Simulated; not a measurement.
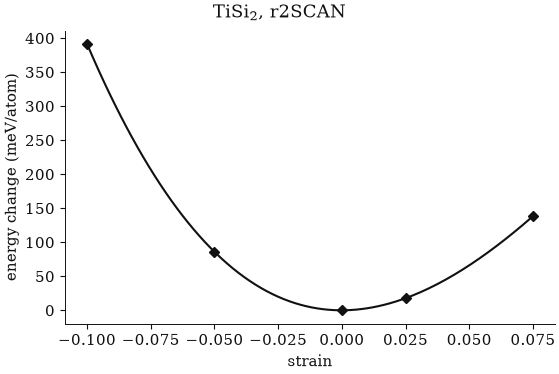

Plotted: energy change against strain for TiSi₂, space group Immm (No. 71).

The given structure:
```xyz
3
Lattice="-1.4732 1.6961 4.1823 1.4732 -1.6961 4.1823 1.4732 1.6961 -4.1823" Properties=species:S:1:pos:R:3 pbc="T T T"
Ti    0.0000    0.0000    0.0000
Si    0.0000    0.0000    2.7503
Si    0.0000    0.0000    5.6144
```

Method: homogeneous strain of a crystal along one Voigt pattern with engineering shear, fractional coordinates fixed, by plane-wave density functional theory with PAW datasets, free energies less that of the undisturbed cell; scalar-relativistic. Level: r2SCAN, no spin polarisation.

- wave cutoff: 500 eV
- k mesh: 22×22×22
- occupations: Gaussian
- smearing width: 0.15 eV
- k shift: (0, 0, 0) (mesh steps)
- start: relaxed
- strain pattern: (1, 1, 0, 0, 0, 0) (xx yy zz yz xz xy with engineering shear)

**Is the given structure stable along this path?**

Yes: the energy rises on both sides of the starting structure, which is therefore a minimum along this path.

Cost: 5 of the runs behind this (r2SCAN single point; inputs of 3 atoms) needed 92 s to 2.3 min of wall time each (median 1.8 min), on one thread of Arm Neoverse V1. The hosts were shared with other jobs. The program was a development build.
